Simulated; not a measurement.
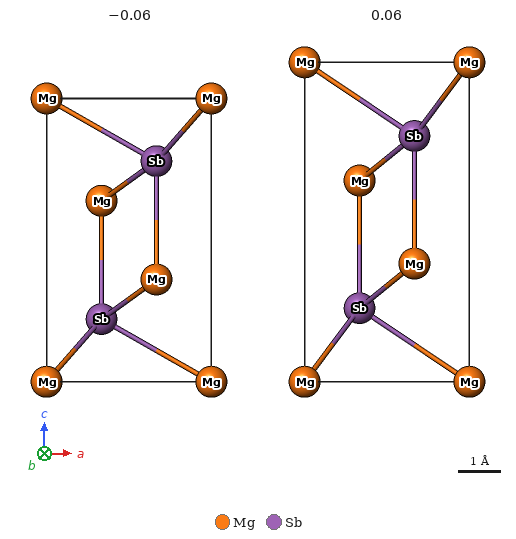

Solid Mg3Sb2 (set up in P-3m1), under strain along c alone (the other axes held, atoms relaxed), with energies (extrapolated to zero smearing) counted from the relaxed crystal, which is the row at zero. The picture shows the first and the last member. A ball-and-stick model of the cell of the calculation, seen along the b axis.

Computed with an electronic-structure code: DFT PBE, scalar-relativistic, plane waves, PAW. Settings: plane-wave cutoff 420 eV; k-point mesh 12 × 12 × 6; occupations gaussian; smearing width 0.01 eV; no spin polarisation; atoms relaxed in a fixed cell; force threshold 0.008 eV/Å.

```tsv
strain	energy (meV/atom)	a (Å)	c (Å)
−0.06	24.62	4.594	6.838
−0.04	10.81	4.594	6.983
−0.02	?	?	?
0.0	0.00	4.594	7.274
0.02	2.45	4.594	7.420
0.04	9.51	4.594	7.565
0.06	20.70	4.594	7.711
```

Q: Estimate the missing row from the others, and compare with the calculation.

A: A parabola through three neighbouring rows (−0.06, −0.04, 0.0) gives, with Lagrange weights, (−0.3333)(24.62) + (1.0000)(10.81) + (0.3333)(0.00) = 2.60 meV/atom. The calculation gives 2.65 meV/atom (a = 4.594 Å, c = 7.129 Å). The estimate is 0.05 meV/atom too low. From the first member to the last: Mg–Sb 2.857 → 3.080 Å, Mg–Sb 3.053 → 3.192 Å, Mg–Sb 2.819 → 2.863 Å.

The whole series:

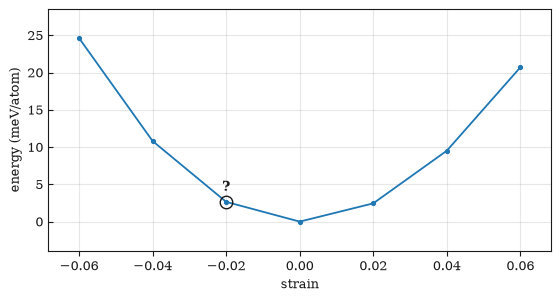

Whether another phase lies lower wasn't checked.

Wall-clock times with 5 atoms in the input, where recorded: PBE single point, 29 s; PBE relaxation (6 runs), 78 to 91 s each. They ran on one thread of Arm Neoverse V1. Launch command: `dft run input.yaml --threads 1 --pin off --max-ram 2560MiB --backend cpu --events-out ev --progress --plain --runs-dir out`. This isn't a like-for-like benchmark. The hosts were shared, so the times are rough. The program was a development build.
